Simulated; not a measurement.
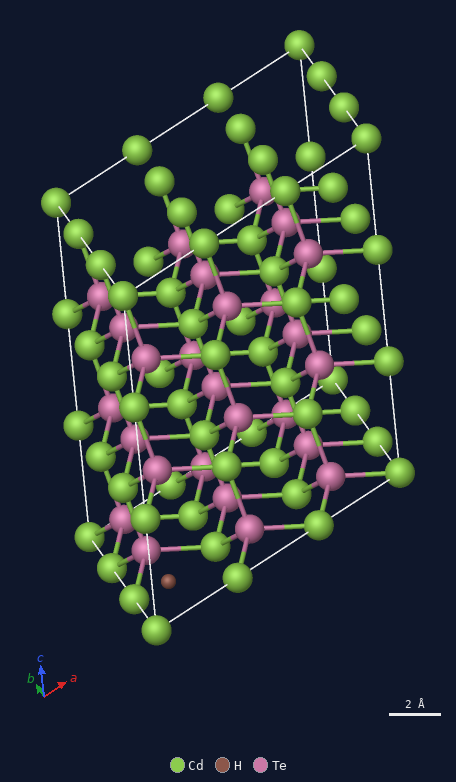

The structure as given in the input (ball-and-stick view of the cell of the calculation, seen slightly off an axis).

## Cd₂₇Te₂₆H (charge +1): field-gradient calculation (part 1 of 3)

- system: Cd₂₇Te₂₆H (defect cell, 54 atoms in the cell, total charge +1)
- method: DFT, PBE, plane waves, PAW, no spin polarisation

The structure derives from an entry of the Crystallography Open Database. Some settings of this run were made unusual or wrong on purpose.

**Output**
```
Cd, Te: output.efg is read without spin–orbit coupling, which moves field gradients at and beside such atoms by some per cent and up to a factor of two; PAW files take it under magnetization.noncollinear and magnetization.spin_orbit
Engine: dft, aarch64-unknown-linux-gnu
Pseudopotentials: kind: paw
Pseudopotential: Cd, paw, valence charge 20, recommended cutoff 420 eV (normal), Cd.paw
Pseudopotential: H, paw, valence charge 1, recommended cutoff 420 eV (normal), H.paw
Pseudopotential: Te, paw, valence charge 16, recommended cutoff 420 eV (normal), Te.paw
Functional definition: PBE
  parameter kappa = 0.804
  parameter beta = 0.06672455060314922
  exchange = pbe_x(kappa = kappa, mu = beta*pi^2/3)
  correlation = pbe_c(beta = beta)
Crystal: 54 atoms, lattice volume = 1777.779 Å³
Basis set: ecut = 420 eV, 34717 PW (Γ), exchange–correlation on 192×192×192 points (8 copies of the dense FFT grid, shifted against one another)
Bands: 574, of which v1, the nominal top of the filled ones, is band 478 counted from 1 (477 counted from 0)
Symmetry: 24 space group operations
Space group: F-43m (ITA 216), of the structure as read, at distance tolerance 1.2e-4 Å
k-points: 3 of 8
Non-local potential: Cd, projectors of the file, l = 0: 3, l = 1: 2, l = 2: 2, l = 3: 1
Non-local potential: H, projectors of the file, l = 0: 2, l = 1: 1
Non-local potential: Te, projectors of the file, l = 0: 2, l = 1: 2, l = 2: 2, l = 3: 2
PAW form: soft (Blöchl's): semilocal exchange-correlation on the pseudo side does not see the compensation charge
PAW one-centre angular grid: Cd, 590 points (default); XC on 64 Gauss nodes
PAW one-centre angular grid: H, 110 points (default); XC on 64 Gauss nodes
PAW one-centre angular grid: Te, 590 points (default); XC on 64 Gauss nodes
Initial density: superposition of atomic densities (neutral atoms scaled as one to the charged cell's electrons: chi_scale 0, normalization atom), corrected by the library's trained network
Initial wavefunctions: pseudopotential atomic-orbital guess
Functional: x = pbe(κ = 0.804, μ = 0.2195149727645171), c = pbe(β = 0.06672455060314922)
SCF iter   1: F=—  HF=-404393.406524 eV  |F-HF|=—  |Δ(HF+E_count)|=         —  Δρ=5.06e-3  dr2=5.20e-1  ethr=1.77e-3  ⟨swp⟩=6.0  Hψ=6136  notcnv=0  defer=105
preconditioner: auto → Resta (q_TF=auto, 2.460 Å⁻¹)  ε∞=3.9  [insulator: Δε(μ)=1.025 eV  Ē_g=11.305 eV  σ=0.010 eV  W_gap=1.00  n_scr=458 (ndim 8)  ℏωp=19.3 eV  f_vac=0.184  D(μ)=0.00/eV (n_scr^D=0)  ε∞_Penn≈3.9]
SCF iter   2: F=—  HF=-404393.257268 eV  |F-HF|=—  |Δ(HF+E_count)|=   1.49e-1  Δρ=1.11e-3  dr2=3.84e-2  ethr=5.44e-5  ⟨swp⟩=2.3  Hψ=2697  notcnv=0  defer=266
SCF iter   3: F=—  HF=-404393.250248 eV  |F-HF|=—  |Δ(HF+E_count)|=   7.02e-3  Δρ=5.41e-4  dr2=9.30e-3  ethr=4.02e-6  ⟨swp⟩=2.3  Hψ=2186  notcnv=0  defer=266
SCF iter   4: F=—  HF=-404393.249844 eV  |F-HF|=—  |Δ(HF+E_count)|=   4.04e-4  Δρ=1.44e-4  dr2=5.94e-4  ethr=9.73e-7  ⟨swp⟩=2.3  Hψ=2200  notcnv=0  defer=266
SCF iter   5: F=—  HF=-404393.250106 eV  |F-HF|=—  |Δ(HF+E_count)|=   2.62e-4  Δρ=4.84e-5  dr2=7.60e-5  ethr=6.22e-8  ⟨swp⟩=2.0  Hψ=2175  notcnv=0  defer=266
SCF iter   6: F=—  HF=-404393.249453 eV  |F-HF|=—  |Δ(HF+E_count)|=   6.53e-4  Δρ=2.05e-5  dr2=9.22e-6  ethr=7.95e-9  ⟨swp⟩=2.0  Hψ=2742  notcnv=0  defer=266
SCF iter   7: F=—  HF=-404393.249462 eV  |F-HF|=—  |Δ(HF+E_count)|=   9.07e-6  Δρ=5.04e-6  dr2=6.66e-7  ethr=9.64e-10  ⟨swp⟩=2.0  Hψ=2566  notcnv=0  defer=266
SCF iter   8: F=—  HF=-404393.249463 eV  |F-HF|=—  |Δ(HF+E_count)|=   8.86e-7  Δρ=1.95e-6  dr2=8.25e-8  ethr=6.97e-11  ⟨swp⟩=2.3  Hψ=2567  notcnv=0  defer=266
SCF iter   9: F=—  HF=-404393.249463 eV  |F-HF|=—  |Δ(HF+E_count)|=   1.43e-7  Δρ=7.16e-7  dr2=1.03e-8  ethr=8.63e-12  ⟨swp⟩=2.3  Hψ=2612  notcnv=0  defer=266
SCF iter  10: F=—  HF=-404393.249463 eV  |F-HF|=—  |Δ(HF+E_count)|=   1.12e-8  Δρ=3.77e-7  dr2=2.40e-9  ethr=1.08e-12  ⟨swp⟩=2.0  Hψ=2878  notcnv=0  defer=266
SCF iter  11: F=—  HF=-404393.249463 eV  |F-HF|=—  |Δ(HF+E_count)|=  5.82e-10  Δρ=1.04e-7  dr2=2.56e-10  ethr=2.51e-13 (applied; sched 1.00e-12)  ⟨swp⟩=2.0  Hψ=2878  notcnv=0  defer=266
SCF iter  12: F=—  HF=-404393.249463 eV  |F-HF|=—  |Δ(HF+E_count)|=  4.07e-10  Δρ=3.55e-8  dr2=2.58e-11  ethr=2.68e-14 (applied; sched 1.00e-12)  ⟨swp⟩=2.0  Hψ=2878  notcnv=0  defer=266
SCF iter  13: F=—  HF=-404393.249463 eV  |F-HF|=—  |Δ(HF+E_count)|=  1.75e-10  Δρ=1.20e-8  dr2=2.88e-12  ethr=2.70e-15 (applied; sched 1.00e-12)  ⟨swp⟩=2.0  Hψ=2824  notcnv=0  defer=266
SCF iter  14: F=—  HF=-404393.249463 eV  |F-HF|=—  |Δ(HF+E_count)|=  1.16e-10  Δρ=3.69e-9  dr2=3.17e-13  ethr=3.01e-16 (applied; sched 1.00e-12)  ⟨swp⟩=2.0  Hψ=2824  notcnv=0  defer=266
SCF iter  15: F=—  HF=-404393.249463 eV  |F-HF|=—  |Δ(HF+E_count)|=    0.00e0  Δρ=1.33e-9  dr2=5.27e-14  ethr=3.32e-17 (applied; sched 1.00e-12)  ⟨swp⟩=2.0  Hψ=2809  notcnv=0  defer=266
SCF iter  16: F=-404393.249463 eV  HF=-404393.249463 eV  |F-HF|=0.00e0  |Δ(HF+E_count)|=    0.00e0  Δρ=4.36e-10  dr2=5.52e-15  ethr=1.00e-12  ⟨swp⟩=12.7  Hψ=8533  notcnv=0
SCF 1 converged in 16 iterations: F = -404393.249463 eV  dr2 = 5.52e-15
  greatest PAW one-centre occupation: 1.000 electrons in one spin orbital (limit 2), on the Cd atom at site 13 (counted from 0), in its partial waves of l = 0
```

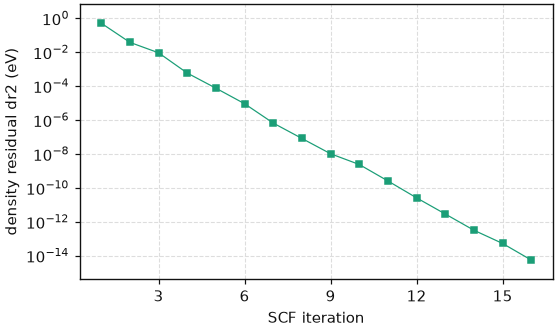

Convergence of the self-consistent field: density residual dr2 against the SCF iteration. The residual falls at every step.

```
SCF converged after 16 iterations
Free energy (F): -404393.249463 eV
Harris-Foulkes:  -404393.249463 eV  (|F-HF|=0.00e0)
Internal energy: -404393.249463 eV  (E = F + TS)
E sigma→0 (E₀):  -404393.249463 eV
Fermi energy:    8.179478 eV
--- Per-component energies (eV) ---
  E_band       = -20906.874658
  E_kinetic    = 18350.129244
  E_local      = -144963.692807  (includes V_loc(G=0)·N_el)
  E_nonlocal   = -7162.788468
  E_hartree    = 73022.915385
  E_xc         = -8013.666800
  E_vxc        = -8705.681681  (∫ρ·V_xc dr)
  E_paw        = -231474.133042  (= ΣΔE_a)
  E_vpaw       = -24470.665367  (= ΣTr[D̂ρ^β])
  E_aug_tail   = -0.006348  (compensation charges beyond the density's cutoff)
  E_ewald      = -104152.006629
  E_smearing   = -0.000000  (= −TS)
  E_closure    = -0.000000  (closes the sum)
  E_deformation_potential = 12.822517  (in the stress; not in F)
  Σ components = -404393.249463   (vs F -404393.249463, Δ=0.00e0)
--- Forces (eV/Å), atoms counted from 1 ---
  atom   1  Cd     0.19126439     0.19126439     0.19126439
  atom   2  Cd    -0.19126439    -0.19126439     0.19126439
  atom   3  Cd     0.00000000    -0.00000000    -0.16603269
  atom   4  Cd    -0.19126439     0.19126439    -0.19126439
  atom   5  Cd     0.08323242    -0.01498904    -0.01498904
  atom   6  Cd     0.01498904    -0.08323242    -0.01498904
  atom   7  Cd     0.00000000    -0.16603269    -0.00000000
  atom   8  Cd     0.01498904    -0.01498904    -0.08323242
  atom   9  Cd     0.16603269    -0.00000000     0.00000000
  atom  10  Cd     0.19126439    -0.19126439    -0.19126439
  atom  11  Cd    -0.01498904     0.08323242    -0.01498904
  atom  12  Cd    -0.08323242     0.01498904    -0.01498904
  atom  13  Cd    -0.01498904    -0.01498904     0.08323242
  atom  14  Cd     0.00000000    -0.00000000     0.00000000
  atom  15  Cd     0.01498904     0.01498904     0.08323242
  atom  16  Cd    -0.08323242    -0.01498904     0.01498904
  atom  17  Cd     0.01498904     0.08323242     0.01498904
  atom  18  Cd    -0.01172863     0.01172863     0.01172863
  atom  19  Cd    -0.16603269    -0.00000000     0.00000000
  atom  20  Cd    -0.01498904     0.01498904    -0.08323242
  atom  21  Cd     0.00000000     0.16603269    -0.00000000
  atom  22  Cd    -0.01498904    -0.08323242     0.01498904
  atom  23  Cd     0.08323242     0.01498904     0.01498904
  atom  24  Cd     0.01172863    -0.01172863     0.01172863
  atom  25  Cd     0.00000000    -0.00000000     0.16603269
  atom  26  Cd     0.01172863     0.01172863    -0.01172863
  atom  27  Cd    -0.01172863    -0.01172863    -0.01172863
  atom  28  H     -0.00000000     0.00000000     0.00000000
  atom  29  Te    -0.15754706    -0.15754706     0.08593870
  atom  30  Te     0.15754706     0.15754706     0.08593870
  atom  31  Te    -0.15754706     0.08593870    -0.15754706
  atom  32  Te    -0.00833385     0.00833385     0.00833385
  atom  33  Te    -0.08593870     0.15754706    -0.15754706
  atom  34  Te     0.15754706     0.08593870     0.15754706
  atom  35  Te    -0.08593870    -0.15754706     0.15754706
  atom  36  Te    -0.00348619     0.00348619     0.00348619
  atom  37  Te     0.08593870    -0.15754706    -0.15754706
  atom  38  Te     0.00833385    -0.00833385     0.00833385
  atom  39  Te     0.15754706    -0.08593870    -0.15754706
  atom  40  Te     0.00833385     0.00833385    -0.00833385
  atom  41  Te    -0.00833385    -0.00833385    -0.00833385
  atom  42  Te    -0.00000000     0.00000000    -0.02423863
  atom  43  Te     0.15754706    -0.15754706    -0.08593870
  atom  44  Te    -0.00000000    -0.02423863     0.00000000
  atom  45  Te     0.02423863     0.00000000    -0.00000000
  atom  46  Te     0.08593870     0.15754706     0.15754706
  atom  47  Te    -0.15754706    -0.08593870     0.15754706
  atom  48  Te     0.00348619    -0.00348619     0.00348619
  atom  49  Te    -0.15754706     0.15754706    -0.08593870
  atom  50  Te    -0.02423863     0.00000000     0.00000000
  atom  51  Te    -0.00000000     0.02423863     0.00000000
  atom  52  Te     0.00348619     0.00348619    -0.00348619
  atom  53  Te    -0.00000000     0.00000000     0.02423863
  atom  54  Te    -0.00348619    -0.00348619    -0.00348619
  max |Σ_I F_I| component: 2.38e-16 eV/Å
--- Stress (GPa, compression-positive) ---
        3.762741       0.000000      -0.000000
        0.000000       3.762741       0.000000
       -0.000000       0.000000       3.762741
  P = ⅓ Tr σ = 3.7627 GPa (37.627 kbar)
--- PAW observables at the nuclei: V_zz in 10²¹ V/m², potentials from the cell's mean, atoms counted from 1 ---
  atom   1  Cd V_zz =   +14.745806   η = 0.0000   by run symmetry: allowed
            electrostatic potential = -7704.294811 V   contact ρ = 1035923.767771 e/Å³
  atom   2  Cd V_zz =   +14.745806   η = 0.0000   by run symmetry: allowed
            electrostatic potential = -7704.294811 V   contact ρ = 1035923.767771 e/Å³
  atom   3  Cd V_zz =    -1.034934   η = 0.3375   by run symmetry: allowed
            electrostatic potential = -7704.523449 V   contact ρ = 1035922.039535 e/Å³
  atom   4  Cd V_zz =   +14.745806   η = 0.0000   by run symmetry: allowed
            electrostatic potential = -7704.294811 V   contact ρ = 1035923.767771 e/Å³
  atom   5  Cd V_zz =    -0.487207   η = 0.7329   by run symmetry: allowed
            electrostatic potential = -7704.602447 V   contact ρ = 1035922.217766 e/Å³
  atom   6  Cd V_zz =    -0.487207   η = 0.7329   by run symmetry: allowed
            electrostatic potential = -7704.602447 V   contact ρ = 1035922.217766 e/Å³
  atom   7  Cd V_zz =    -1.034934   η = 0.3375   by run symmetry: allowed
            electrostatic potential = -7704.523449 V   contact ρ = 1035922.039535 e/Å³
  atom   8  Cd V_zz =    -0.487207   η = 0.7329   by run symmetry: allowed
            electrostatic potential = -7704.602447 V   contact ρ = 1035922.217766 e/Å³
  atom   9  Cd V_zz =    -1.034934   η = 0.3375   by run symmetry: allowed
            electrostatic potential = -7704.523449 V   contact ρ = 1035922.039535 e/Å³
  atom  10  Cd V_zz =   +14.745806   η = 0.0000   by run symmetry: allowed
            electrostatic potential = -7704.294811 V   contact ρ = 1035923.767771 e/Å³
  atom  11  Cd V_zz =    -0.487207   η = 0.7329   by run symmetry: allowed
            electrostatic potential = -7704.602447 V   contact ρ = 1035922.217766 e/Å³
  atom  12  Cd V_zz =    -0.487207   η = 0.7329   by run symmetry: allowed
            electrostatic potential = -7704.602447 V   contact ρ = 1035922.217766 e/Å³
  atom  13  Cd V_zz =    -0.487207   η = 0.7329   by run symmetry: allowed
            electrostatic potential = -7704.602447 V   contact ρ = 1035922.217766 e/Å³
  atom  14  Cd V_zz =    +0.000000   η = 0.0000   by run symmetry: forbidden
            electrostatic potential = -7704.661025 V   contact ρ = 1035922.220716 e/Å³
  atom  15  Cd V_zz =    -0.487207   η = 0.7329   by run symmetry: allowed
            electrostatic potential = -7704.602447 V   contact ρ = 1035922.217766 e/Å³
  atom  16  Cd V_zz =    -0.487207   η = 0.7329   by run symmetry: allowed
            electrostatic potential = -7704.602447 V   contact ρ = 1035922.217766 e/Å³
  atom  17  Cd V_zz =    -0.487207   η = 0.7329   by run symmetry: allowed
            electrostatic potential = -7704.602447 V   contact ρ = 1035922.217766 e/Å³
  atom  18  Cd V_zz =    +0.130999   η = 0.0000   by run symmetry: allowed
            electrostatic potential = -7704.669989 V   contact ρ = 1035922.062501 e/Å³
  atom  19  Cd V_zz =    -1.034934   η = 0.3375   by run symmetry: allowed
            electrostatic potential = -7704.523449 V   contact ρ = 1035922.039535 e/Å³
  atom  20  Cd V_zz =    -0.487207   η = 0.7329   by run symmetry: allowed
            electrostatic potential = -7704.602447 V   contact ρ = 1035922.217766 e/Å³
  atom  21  Cd V_zz =    -1.034934   η = 0.3375   by run symmetry: allowed
            electrostatic potential = -7704.523449 V   contact ρ = 1035922.039535 e/Å³
  atom  22  Cd V_zz =    -0.487207   η = 0.7329   by run symmetry: allowed
            electrostatic potential = -7704.602447 V   contact ρ = 1035922.217766 e/Å³
  atom  23  Cd V_zz =    -0.487207   η = 0.7329   by run symmetry: allowed
            electrostatic potential = -7704.602447 V   contact ρ = 1035922.217766 e/Å³
  atom  24  Cd V_zz =    +0.130999   η = 0.0000   by run symmetry: allowed
            electrostatic potential = -7704.669989 V   contact ρ = 1035922.062501 e/Å³
  atom  25  Cd V_zz =    -1.034934   η = 0.3375   by run symmetry: allowed
            electrostatic potential = -7704.523449 V   contact ρ = 1035922.039535 e/Å³
  atom  26  Cd V_zz =    +0.130999   η = 0.0000   by run symmetry: allowed
            electrostatic potential = -7704.669989 V   contact ρ = 1035922.062501 e/Å³
  atom  27  Cd V_zz =    +0.130999   η = 0.0000   by run symmetry: allowed
            electrostatic potential = -7704.669989 V   contact ρ = 1035922.062501 e/Å³
  atom  28  H  V_zz =    -0.000000   η = 0.0000   by run symmetry: forbidden   C_q = -0.0000 MHz
            electrostatic potential = -43.116164 V   contact ρ = 2.298573 e/Å³
  atom  29  Te V_zz =    +8.303655   η = 0.1238   by run symmetry: allowed
            electrostatic potential = -8646.557172 V   contact ρ = 1468713.565661 e/Å³
  atom  30  Te V_zz =    +8.303655   η = 0.1238   by run symmetry: allowed
            electrostatic potential = -8646.557172 V   contact ρ = 1468713.565661 e/Å³
  atom  31  Te V_zz =    +8.303655   η = 0.1238   by run symmetry: allowed
            electrostatic potential = -8646.557172 V   contact ρ = 1468713.565661 e/Å³
  atom  32  Te V_zz =    -1.257744   η = 0.0000   by run symmetry: allowed
            electrostatic potential = -8646.718194 V   contact ρ = 1468712.240035 e/Å³
  atom  33  Te V_zz =    +8.303655   η = 0.1238   by run symmetry: allowed
            electrostatic potential = -8646.557172 V   contact ρ = 1468713.565661 e/Å³
  atom  34  Te V_zz =    +8.303655   η = 0.1238   by run symmetry: allowed
            electrostatic potential = -8646.557172 V   contact ρ = 1468713.565661 e/Å³
  atom  35  Te V_zz =    +8.303655   η = 0.1238   by run symmetry: allowed
            electrostatic potential = -8646.557172 V   contact ρ = 1468713.565661 e/Å³
  atom  36  Te V_zz =    -1.573239   η = 0.0000   by run symmetry: allowed
            electrostatic potential = -8646.705835 V   contact ρ = 1468712.361293 e/Å³
  atom  37  Te V_zz =    +8.303655   η = 0.1238   by run symmetry: allowed
            electrostatic potential = -8646.557172 V   contact ρ = 1468713.565661 e/Å³
  atom  38  Te V_zz =    -1.257744   η = 0.0000   by run symmetry: allowed
            electrostatic potential = -8646.718194 V   contact ρ = 1468712.240035 e/Å³
  atom  39  Te V_zz =    +8.303655   η = 0.1238   by run symmetry: allowed
            electrostatic potential = -8646.557172 V   contact ρ = 1468713.565661 e/Å³
  atom  40  Te V_zz =    -1.257744   η = 0.0000   by run symmetry: allowed
            electrostatic potential = -8646.718194 V   contact ρ = 1468712.240035 e/Å³
  atom  41  Te V_zz =    -1.257744   η = 0.0000   by run symmetry: allowed
            electrostatic potential = -8646.718194 V   contact ρ = 1468712.240035 e/Å³
  atom  42  Te V_zz =    -0.497191   η = 0.5224   by run symmetry: allowed
            electrostatic potential = -8646.757973 V   contact ρ = 1468712.225109 e/Å³
  atom  43  Te V_zz =    +8.303655   η = 0.1238   by run symmetry: allowed
            electrostatic potential = -8646.557172 V   contact ρ = 1468713.565661 e/Å³
  atom  44  Te V_zz =    -0.497191   η = 0.5224   by run symmetry: allowed
            electrostatic potential = -8646.757973 V   contact ρ = 1468712.225109 e/Å³
  atom  45  Te V_zz =    -0.497191   η = 0.5224   by run symmetry: allowed
            electrostatic potential = -8646.757973 V   contact ρ = 1468712.225109 e/Å³
  atom  46  Te V_zz =    +8.303655   η = 0.1238   by run symmetry: allowed
            electrostatic potential = -8646.557172 V   contact ρ = 1468713.565661 e/Å³
  atom  47  Te V_zz =    +8.303655   η = 0.1238   by run symmetry: allowed
            electrostatic potential = -8646.557172 V   contact ρ = 1468713.565661 e/Å³
  atom  48  Te V_zz =    -1.573239   η = 0.0000   by run symmetry: allowed
            electrostatic potential = -8646.705835 V   contact ρ = 1468712.361293 e/Å³
  atom  49  Te V_zz =    +8.303655   η = 0.1238   by run symmetry: allowed
            electrostatic potential = -8646.557172 V   contact ρ = 1468713.565661 e/Å³
  atom  50  Te V_zz =    -0.497191   η = 0.5224   by run symmetry: allowed
            electrostatic potential = -8646.757973 V   contact ρ = 1468712.225109 e/Å³
  atom  51  Te V_zz =    -0.497191   η = 0.5224   by run symmetry: allowed
            electrostatic potential = -8646.757973 V   contact ρ = 1468712.225109 e/Å³
  atom  52  Te V_zz =    -1.573239   η = 0.0000   by run symmetry: allowed
            electrostatic potential = -8646.705835 V   contact ρ = 1468712.361293 e/Å³
  atom  53  Te V_zz =    -0.497191   η = 0.5224   by run symmetry: allowed
            electrostatic potential = -8646.757973 V   contact ρ = 1468712.225109 e/Å³
  atom  54  Te V_zz =    -1.573239   η = 0.0000   by run symmetry: allowed
            electrostatic potential = -8646.705835 V   contact ρ = 1468712.361293 e/Å³
--- Band table (eV) ---
```

Time and hardware: of two timed runs behind this (inputs of 54 atoms), the shorter took 2.4 min of wall time and the longer 3.7 min, on 4 threads of Arm Neoverse V1. Launch command: `dft run input.yaml --threads 4 --pin off --max-ram 10240MiB --backend cpu --events-out ev --progress --plain --runs-dir out`. The hosts were shared, and the program was a development build.
